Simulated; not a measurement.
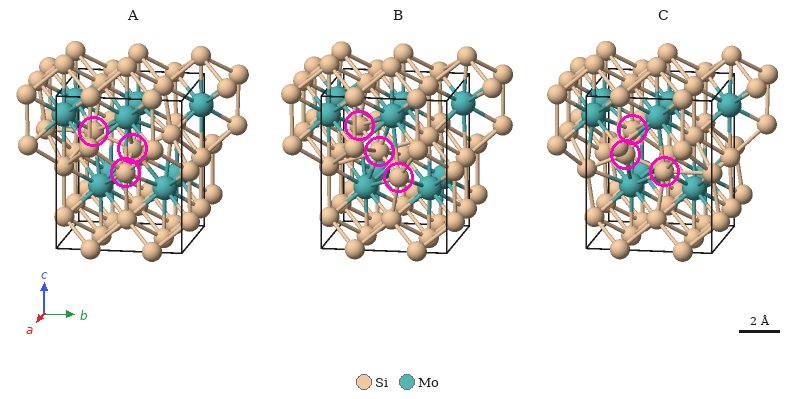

3 geometries from a converged minimum-energy path of a defect cell of composition Si17Mo8 (25 atoms in the cell), shuffled. The picture is a ball-and-stick view of the simulation cell (origin moved), seen slightly off an axis. The atoms that move most are ringed. Bonds to atoms that aren't drawn are left out.

Method: DFT PBE, scalar-relativistic, plane waves, PAW. Set-up: plane-wave cutoff 420 eV; k-point mesh 4 × 4 × 3; Gaussian smearing 0.1 eV; 5 movable images; climbing image.

Q: Which frame is the top of the path?

A: B. In order along the path, whose images run from 0 to 6: C (image 0, 0.00 eV), B (image 3, +2.51 eV), A (image 6, 0.00 eV). A Si atom travels furthest, 2.27 Å from end to end, along [−1 1 0], on a straight line. At the highest image its nearest neighbour (Si) is 2.02 Å away, against 2.15 Å at the start, and the surrounding atoms stand up to 0.40 Å off the mean of their end positions. Breaking: 2 Si–Si (2.15 → 3.68 Å). Forming: 2 Si–Si (3.68 → 2.15 Å).

Limits of the set-up: the periodic images lie only 6.4 Å apart, so the values are limited by the cell's size.

The run took 14 min on 4 threads of AMD EPYC 7B13 (Zen 3), on a shared host, peak memory 4 GiB.
